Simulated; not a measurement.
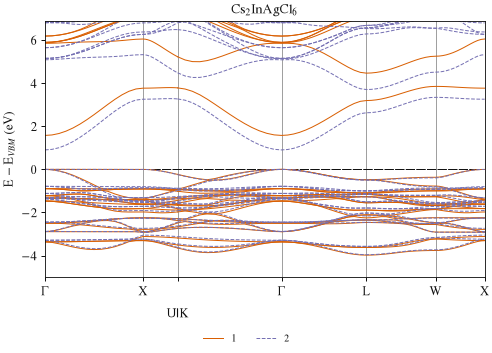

Band structures of Cs$_{2}$InAgCl$_{6}$, space group Fm-3m (No. 225), 10 atoms in the cell, by two methods on the same cell. Each is counted from its own valence-band top.

**Which curve is which? The methods: r2SCAN, PBEsol.**

1 is r2SCAN; 2 is PBEsol. r2SCAN gives a gap of 1.58 eV along the path and PBEsol gives a gap of 0.90 eV along the path.

Settings. r2SCAN: DFT r2SCAN, scalar-relativistic, plane waves, PAW, no spin polarisation, 6×6×6 k mesh, 500 eV cutoff. PBEsol: DFT PBEsol, scalar-relativistic, plane waves, PAW, no spin polarisation, 6×6×6 k mesh, 420 eV cutoff.

Timing: of two timed runs behind this (inputs of 10 atoms), the shorter took 90 s of wall time and the longer 2.2 min, on 2 threads of Arm Neoverse V1. The hosts were shared with other jobs. The program was a development build.
